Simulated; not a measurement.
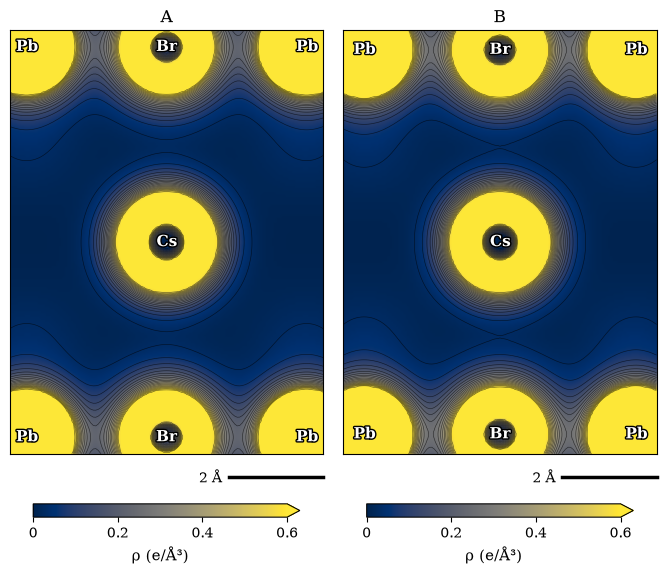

CsPbBr₃. The valence pseudo-density of two cells that differ in size and shape, on the (110) plane of each (indices in the axes of the calculation cell), at one length scale and on one colour scale; one has 38.7 and the other 41.1 Å³ an atom.

Computed with an electronic-structure code, DFT PBEsol, scalar-relativistic, plane waves, PAW.

The density is the valence pseudo-density of a PAW calculation; it isn't the true density close to the nuclei.

The larger cell:

```
Cs Pb Br
1.0
     5.87000    0.00000    0.00000
     0.00000    5.87000    0.00000
     0.00000    0.00000    5.95805
Cs Pb Br
1 1 3
Cartesian
  0.0000 0.0000 0.0000
  2.9350 2.9350 2.9790
  0.0000 2.9350 2.9790
  2.9350 0.0000 2.9790
  2.9350 2.9350 0.0000
```

The smaller cell: a = 5.782 Å, b = 5.782 Å, c = 5.782 Å, α = 90.00°, β = 90.00°, γ = 90.00°.

Which panel shows the smaller cell, and what does the compression change?

Answer. Panel B is the smaller cell, by 6 % in volume. From the larger cell to the smaller, the shortest Cs–Br contact goes from 4.15 to 4.09 Å, and the density at its midpoint from 0.03 to 0.03 e/Å³; Pb–Br goes from 2.98 to 2.89 Å, and the density at its midpoint from 0.23 to 0.27 e/Å³; the pressure goes from −0.3 to 1.1 GPa; the Kohn–Sham gap goes from 1.4 eV to 1.2 eV.

Run times: of two timed runs behind this (PBEsol single point; inputs of 5 atoms), the shorter took 4.1 s of wall time and the longer 7.7 s, on one thread of Intel Xeon 6975P-C (Granite Rapids). Launch command: `dft run input.yaml --threads 1 --pin off --max-ram 2560MiB --backend cpu --events-out ev --progress --plain --runs-dir out`. The hosts were shared, so the times are rough. The program was a development build.
